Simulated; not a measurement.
**What a change does: single-point calculation on Ga2O3**

System: Ga2O3 (C2/m, 10 atoms in the cell).
Method of the first run: DFT PBE, scalar-relativistic, plane waves, PAW, no spin polarisation.

The structure derives from an entry of the Crystallography Open Database. Text and figures count atoms from 1; the logs count them from 0 in places.

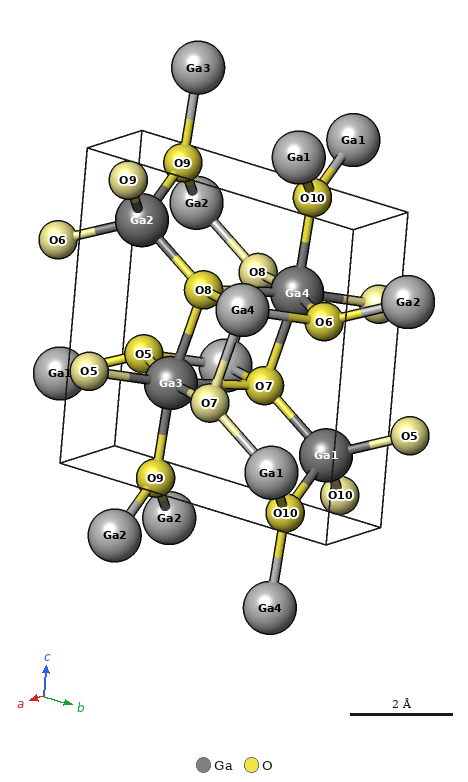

Figure 1. The structure as given in the input (ball-and-stick view of the cell of the calculation, seen slightly off an axis; neighbours outside the cell are drawn fainter; atoms are numbered from 1 in the order of the input).

## Input file, the first run
```yaml
crystal:
  lattice:
    - [0.0, 3.0371, 0.0]
    - [-1.3859888959, 0.0, 5.630008738]
    - [6.107, -1.51855, 0.0]
  atoms:
    - { symbol: Ga, position: [0.0905, 0.7946, 0.181] }
    - { symbol: Ga, position: [0.9095, 0.2054, 0.819] }
    - { symbol: Ga, position: [0.65866, 0.31402, 0.31732] }
    - { symbol: Ga, position: [0.34134, 0.68598, 0.68268] }
    - { symbol: O, position: [0.1645, 0.1098, 0.329] }
    - { symbol: O, position: [0.8355, 0.8902, 0.671] }
    - { symbol: O, position: [0.1733, 0.5632, 0.3466] }
    - { symbol: O, position: [0.8267, 0.4368, 0.6534] }
    - { symbol: O, position: [0.4959, 0.2566, 0.9918] }
    - { symbol: O, position: [0.5041, 0.7434, 0.0082] }
basis:
  ecutwfc: 420
  fft_grid_basis: typed
kpoints:
  mp_grid: { grid: [8, 6, 8] }
hamiltonian:
  xc: pbe
scf:
  occupations: { method: gaussian, width: 0.05 }
output:
  forces: true
  stress: true
  eigenvalues: true
  bader: true
  write_density: true
  volumetric_format: npy
  elf: true
```

Launched with:
```bash
dft run input.yaml --threads 2 --pin off --max-ram 4096MiB --backend cpu --events-out ev --progress --plain --runs-dir out
```

Hardware: 2 threads of Intel Xeon (Granite Rapids), 32 GiB of memory available, shared host.

## Output, shortened to warnings, some set-up lines, iterations and results (the first run)
```
Basis set: ecut = 420 eV, 2037 PW (Γ), exchange–correlation on 48×80×90 points (8 copies of the dense FFT grid, shifted against one another)
Symmetry: 4 space group operations
k-points: 114 of 384
Initial density: superposition of atomic densities (neutral atoms: chi_scale 0, normalization atom), corrected by the library's trained network
[...]
SCF iter   1: F=—  HF=-18539.970920 eV  |F-HF|=—  |Δ(HF+E_count)|=         —  Δρ=1.11e-3  dr2=4.20e-4  ethr=1.77e-3  ⟨swp⟩=6.1  Hψ=22699  notcnv=0  defer=41
SCF iter   2: F=—  HF=-18539.971941 eV  |F-HF|=—  |Δ(HF+E_count)|=   1.02e-3  Δρ=5.90e-4  dr2=1.34e-4  ethr=4.77e-7  ⟨swp⟩=2.7  Hψ=12741  notcnv=0  defer=155
SCF iter   3: F=—  HF=-18539.972387 eV  |F-HF|=—  |Δ(HF+E_count)|=   4.45e-4  Δρ=2.15e-4  dr2=3.38e-5  ethr=1.53e-7  ⟨swp⟩=2.0  Hψ=10747  notcnv=0  defer=155
SCF iter   4: F=—  HF=-18539.972483 eV  |F-HF|=—  |Δ(HF+E_count)|=   9.67e-5  Δρ=6.34e-5  dr2=3.75e-6  ethr=3.84e-8  ⟨swp⟩=2.0  Hψ=10055  notcnv=0  defer=155
SCF iter   5: F=—  HF=-18539.972486 eV  |F-HF|=—  |Δ(HF+E_count)|=   2.78e-6  Δρ=2.90e-5  dr2=8.36e-7  ethr=4.26e-9  ⟨swp⟩=2.2  Hψ=10627  notcnv=0  defer=155
SCF iter   6: F=—  HF=-18539.972487 eV  |F-HF|=—  |Δ(HF+E_count)|=   3.88e-7  Δρ=1.39e-5  dr2=1.60e-7  ethr=9.50e-10  ⟨swp⟩=2.0  Hψ=10620  notcnv=0  defer=155
SCF iter   7: F=-18539.972487 eV  HF=-18539.972487 eV  |F-HF|=6.03e-9  |Δ(HF+E_count)|=   4.97e-8  Δρ=3.92e-6  dr2=1.06e-8  ethr=1.14e-10  ⟨swp⟩=9.0  Hψ=25314  notcnv=0
SCF 1 converged in 7 iterations: F = -18539.972487 eV  dr2 = 1.06e-8
SCF converged after 7 iterations
Free energy (F): -18539.972487 eV
Harris-Foulkes:  -18539.972487 eV  (|F-HF|=6.03e-9)
Internal energy: -18539.972487 eV  (E = F + TS)
E sigma→0 (E₀):  -18539.972487 eV
Fermi energy:    9.440663 eV
--- Per-component energies (eV) ---
  E_band       = -89.157639
  E_kinetic    = 1522.897599
  E_local      = -9088.640326  (includes V_loc(G=0)·N_el)
  E_nonlocal   = 2021.711390
  E_hartree    = 4084.859935
  E_xc         = -713.438977
  E_vxc        = -791.511091  (∫ρ·V_xc dr)
  E_paw        = -8942.602857  (= ΣΔE_a)
  E_vpaw       = -1923.351535  (= ΣTr[D̂ρ^β])
  E_aug_tail   = 0.014339  (compensation charges beyond the density's cutoff)
  E_ewald      = -7424.773589
  E_smearing   = -0.000000  (= −TS)
  E_closure    = 0.000000  (closes the sum)
  Σ components = -18539.972487   (vs F -18539.972487, Δ=0.00e0)
--- Forces (eV/Å), atoms counted from 1 ---
  atom   1  Ga     0.10735424    -0.00000000     0.06175940
  atom   2  Ga    -0.10735424     0.00000000    -0.06175940
  atom   3  Ga    -0.01987475    -0.00000000     0.06638884
  atom   4  Ga     0.01987475     0.00000000    -0.06638884
  atom   5  O      0.20482961     0.00000000    -0.07716654
  atom   6  O     -0.20482961    -0.00000000     0.07716654
  atom   7  O     -0.01605676     0.00000000    -0.05313451
  atom   8  O      0.01605676    -0.00000000     0.05313451
  atom   9  O      0.16698225    -0.00000000     0.05261361
  atom  10  O     -0.16698225     0.00000000    -0.05261361
  max |Σ_I F_I| component: 2.78e-17 eV/Å
--- Stress (GPa, compression-positive) ---
        9.365703      -0.000000       0.147117
       -0.000000      10.229777      -0.000000
        0.147113      -0.000000       9.073095
  P = ⅓ Tr σ = 9.5562 GPa (95.562 kbar)
--- Bader charges: 10 sites ---
  site symbol  charge [e]  shift [e]
     0     Ga      1.8648     0.0149
     1     Ga      1.8648     0.0149
     2     Ga      1.9337     0.0117
     3     Ga      1.9337     0.0117
     4      O     -1.2641     0.0089
     5      O     -1.2641     0.0089
     6      O     -1.2665     0.0075
     7      O     -1.2665     0.0075
     8      O     -1.2678     0.0102
     9      O     -1.2678     0.0102
  estimated error of the sums over rays = 4.1e-4 e
```

The second run used a changed input.

## The two runs side by side

| quantity | the first run | the second run |
| --- | --- | --- |
| outcome | converged | converged |
| free energy per atom (eV) | −1853.9972 | −1853.9901 |
| gap on the mesh (eV) | 2.44 | 2.42 |
| pressure (GPa) | 9.56 | 9.77 |
| largest force (eV/Å) | 0.219 | 0.999 |
| SCF iterations | 7 | 7 |
| irreducible k-points | 114 | 196 |
| plane waves at Γ | 2037 | 2037 |
| wall time (shared host) | 44 s | 62 s |

What was changed in the input?

The change (lines with − go, lines with + come):
```diff
-    - { symbol: O, position: [0.8267, 0.4368, 0.6534] }
+    - { symbol: O, position: [0.87608922, 0.4368, 0.6534] }
-  elf: true
```

With the same functional and potentials, the second run lies 7.2 meV per atom higher. The pressure goes from 9.56 to 9.77 GPa. The largest force goes from 0.219 to 0.999 eV/Å. The number of SCF iterations is the same. The irreducible k-points go from 114 to 196.

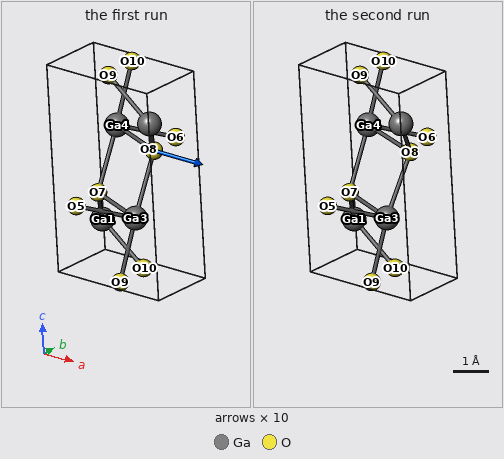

Figure 2. The two input geometries at one scale (ball-and-stick view of the cell of the calculation, seen slightly off an axis). The blue arrows on the first give the shifts of the atoms relative to the cell, magnified 10 times. The largest move is that of an O atom, 0.15 Å. Ga stays in place. The lattice vectors keep their values. Among the contacts that change: Ga–O 2.074 → 2.186 Å, Ga–O 2.074 → 1.967 Å, Ga–O 1.863 → 1.869 Å, Ga–O 2.005 → 2.011 Å.

## Output, shortened to warnings, some set-up lines, iterations and results (the second run)
```
Basis set: ecut = 420 eV, 2037 PW (Γ), exchange–correlation on 48×80×90 points (8 copies of the dense FFT grid, shifted against one another)
Symmetry: 1 space group operations
k-points: 196 of 384 (time reversal used)
Initial density: superposition of atomic densities (neutral atoms: chi_scale 0, normalization atom), corrected by the library's trained network
[...]
SCF iter   1: F=—  HF=-18539.899402 eV  |F-HF|=—  |Δ(HF+E_count)|=         —  Δρ=1.15e-3  dr2=4.62e-4  ethr=1.77e-3  ⟨swp⟩=6.1  Hψ=39146  notcnv=0  defer=71
SCF iter   2: F=—  HF=-18539.900411 eV  |F-HF|=—  |Δ(HF+E_count)|=   1.01e-3  Δρ=6.10e-4  dr2=1.44e-4  ethr=5.24e-7  ⟨swp⟩=2.7  Hψ=21709  notcnv=0  defer=271
SCF iter   3: F=—  HF=-18539.900857 eV  |F-HF|=—  |Δ(HF+E_count)|=   4.45e-4  Δρ=2.31e-4  dr2=4.08e-5  ethr=1.64e-7  ⟨swp⟩=2.0  Hψ=18445  notcnv=0  defer=127
SCF iter   4: F=—  HF=-18539.900960 eV  |F-HF|=—  |Δ(HF+E_count)|=   1.04e-4  Δρ=6.47e-5  dr2=4.02e-6  ethr=4.64e-8  ⟨swp⟩=2.0  Hψ=17234  notcnv=0  defer=127
SCF iter   5: F=—  HF=-18539.900963 eV  |F-HF|=—  |Δ(HF+E_count)|=   2.74e-6  Δρ=3.01e-5  dr2=9.18e-7  ethr=4.57e-9  ⟨swp⟩=2.0  Hψ=15956  notcnv=0  defer=127
SCF iter   6: F=—  HF=-18539.900963 eV  |F-HF|=—  |Δ(HF+E_count)|=   3.82e-7  Δρ=1.33e-5  dr2=1.53e-7  ethr=1.04e-9  ⟨swp⟩=2.0  Hψ=17934  notcnv=0  defer=127
SCF iter   7: F=-18539.900963 eV  HF=-18539.900963 eV  |F-HF|=7.44e-9  |Δ(HF+E_count)|=   5.14e-8  Δρ=4.03e-6  dr2=1.12e-8  ethr=1.14e-10  ⟨swp⟩=8.7  Hψ=38604  notcnv=0
SCF 1 converged in 7 iterations: F = -18539.900963 eV  dr2 = 1.12e-8
SCF converged after 7 iterations
Free energy (F): -18539.900963 eV
Harris-Foulkes:  -18539.900963 eV  (|F-HF|=7.44e-9)
Internal energy: -18539.900963 eV  (E = F + TS)
E sigma→0 (E₀):  -18539.900963 eV
Fermi energy:    9.439107 eV
--- Per-component energies (eV) ---
  E_band       = -89.184804
  E_kinetic    = 1523.022749
  E_local      = -9090.637541  (includes V_loc(G=0)·N_el)
  E_nonlocal   = 2021.690984
  E_hartree    = 4085.750568
  E_xc         = -713.478031
  E_vxc        = -791.559207  (∫ρ·V_xc dr)
  E_paw        = -8942.534388  (= ΣΔE_a)
  E_vpaw       = -1923.218701  (= ΣTr[D̂ρ^β])
  E_aug_tail   = 0.014409  (compensation charges beyond the density's cutoff)
  E_ewald      = -7423.729713
  E_smearing   = -0.000000  (= −TS)
  E_closure    = 0.000000  (closes the sum)
  Σ components = -18539.900963   (vs F -18539.900963, Δ=0.00e0)
--- Forces (eV/Å), atoms counted from 1 ---
  atom   1  Ga     0.10274648     0.01438236     0.05404263
  atom   2  Ga    -0.14771304     0.06015711     0.00429846
  atom   3  Ga    -0.00171770     0.06127634     0.08669685
  atom   4  Ga    -0.00016580     0.32504387     0.14102993
  atom   5  O      0.19565979     0.13844129    -0.08554098
  atom   6  O     -0.20623309    -0.08539592     0.06952117
  atom   7  O     -0.06175133     0.20868062    -0.04121790
  atom   8  O      0.08918638    -0.96542551    -0.24047895
  atom   9  O      0.17725691     0.12101722     0.04673296
  atom  10  O     -0.14726716     0.12182358    -0.03508808
  max |Σ_I F_I| component: 3.90e-6 eV/Å
--- Stress (GPa, compression-positive) ---
        9.521345      -0.421543       0.226825
       -0.421542      10.393513       0.152110
        0.226822       0.152110       9.396653
  P = ⅓ Tr σ = 9.7705 GPa (97.705 kbar)
--- Bader charges: 10 sites ---
  site symbol  charge [e]  shift [e]
     0     Ga      1.8644     0.0149
     1     Ga      1.8645     0.0149
     2     Ga      1.9326     0.0117
     3     Ga      1.9343     0.0119
     4      O     -1.2635     0.0089
     5      O     -1.2637     0.0089
     6      O     -1.2663     0.0075
     7      O     -1.2671     0.0077
     8      O     -1.2672     0.0102
     9      O     -1.2681     0.0102
  estimated error of the sums over rays = 4.7e-4 e
```

For the first run: The cell is under a pressure of 9.6 GPa at this level, so it is not at its volume of zero pressure. For the second run: The cell is under a pressure of 9.8 GPa at this level, so it is not at its volume of zero pressure.
